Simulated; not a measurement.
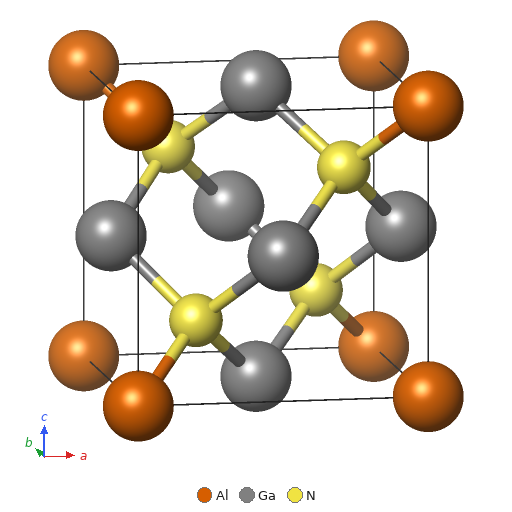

System: AlGa₃N₄, space group P-43m (No. 215). The picture shows the conventional cell.

Input file:
```
crystal:
  lattice:
    - [4.452369079, 0.0, 0.0]
    - [0.0, 4.452369079, 0.0]
    - [0.0, 0.0, 4.452369079]
  atoms:
    - { symbol: Al, position: [0.0, 0.0, 0.0] }
    - { symbol: Ga, position: [0.5, 0.5, 0.0] }
    - { symbol: Ga, position: [0.5, 0.0, 0.5] }
    - { symbol: Ga, position: [0.0, 0.5, 0.5] }
    - { symbol: "N", position: [0.755041743, 0.755041743, 0.244958257] }
    - { symbol: "N", position: [0.755041743, 0.244958257, 0.755041743] }
    - { symbol: "N", position: [0.244958257, 0.755041743, 0.755041743] }
    - { symbol: "N", position: [0.244958257, 0.244958257, 0.244958257] }
basis:
  ecutwfc: 420
kpoints:
  mp_grid: { grid: [6, 6, 6] }
hamiltonian:
  xc: pbesol
scf:
  occupations: { method: fixed }
output:
  eigenvalues: true
phonons:
  method: dfpt
  dielectric: true
  rigid_motions: translations
  eigenvectors: true
```

Run as:
```bash
dft run input.yaml --threads 2 --pin off --max-ram 6144MiB --backend cpu --events-out ev --progress --plain --runs-dir out
```

How it was computed, with an electronic-structure code: optical phonons of an insulator on the approach to the zone centre along x, y and z with the field of polar modes, imaginary frequencies are negative; plane waves with PAW datasets. Level: PBEsol, no spin polarisation.

wave cutoff 420 eV; k mesh 6×6×6; occupations fixed; pressure 2 GPa.

What does the calculation give for the polar optical modes, transverse and longitudinal, approaching the zone centre along x?

The transverse (TO, twofold) lines lie at 413.0, 567.3 and 661.2 and the longitudinal (LO) ones at 634.1 and 777.4 cm⁻¹, the same along x, y and z by the cubic symmetry.

```json
{"at": "x", "frequency (cm⁻¹)": "188.6", "degeneracy": "3", "dipole strength ((D/Å)²/amu)": "0"}
{"at": "x", "frequency (cm⁻¹)": "232.6", "degeneracy": "2", "dipole strength ((D/Å)²/amu)": "0.246"}
{"at": "x", "frequency (cm⁻¹)": "233.2", "degeneracy": "1", "dipole strength ((D/Å)²/amu)": "0.033"}
{"at": "x", "frequency (cm⁻¹)": "413.0", "degeneracy": "2", "dipole strength ((D/Å)²/amu)": "3.76"}
{"at": "x", "frequency (cm⁻¹)": "417.0", "degeneracy": "1", "dipole strength ((D/Å)²/amu)": "0.301"}
{"at": "x", "frequency (cm⁻¹)": "567.3", "degeneracy": "2", "dipole strength ((D/Å)²/amu)": "87.8"}
{"at": "x", "frequency (cm⁻¹)": "603.5", "degeneracy": "3", "dipole strength ((D/Å)²/amu)": "0"}
{"at": "x", "frequency (cm⁻¹)": "634.1", "degeneracy": "1", "dipole strength ((D/Å)²/amu)": "3.23"}
{"at": "x", "frequency (cm⁻¹)": "661.2", "degeneracy": "2", "dipole strength ((D/Å)²/amu)": "22.9"}
{"at": "x", "frequency (cm⁻¹)": "680.1", "degeneracy": "2", "dipole strength ((D/Å)²/amu)": "0"}
{"at": "x", "frequency (cm⁻¹)": "700.1", "degeneracy": "1", "dipole strength ((D/Å)²/amu)": "0"}
{"at": "x", "frequency (cm⁻¹)": "777.4", "degeneracy": "1", "dipole strength ((D/Å)²/amu)": "53.8"}
```

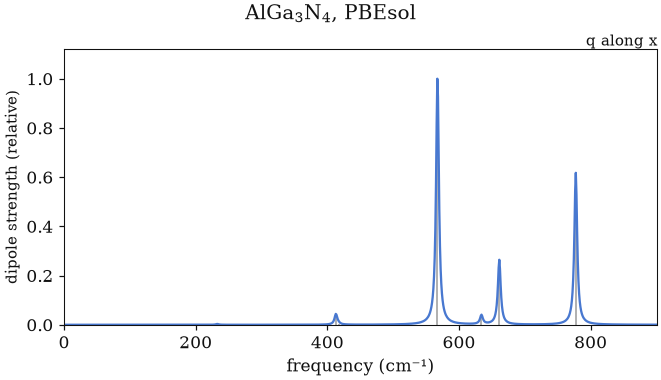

Lines are broadened by Lorentzians of 5.1 cm⁻¹ full width; the spectrum is scaled to its strongest line.

Limits of the calculation: response not fully shown to be converged on the k mesh.

Cost: the PBEsol phonon run behind this took 1.8 min of wall time on 2 threads of Intel Xeon 6975P-C (Granite Rapids), with a peak memory of 1.9 GiB. The host was shared, so the time is rough. The program was a development build.
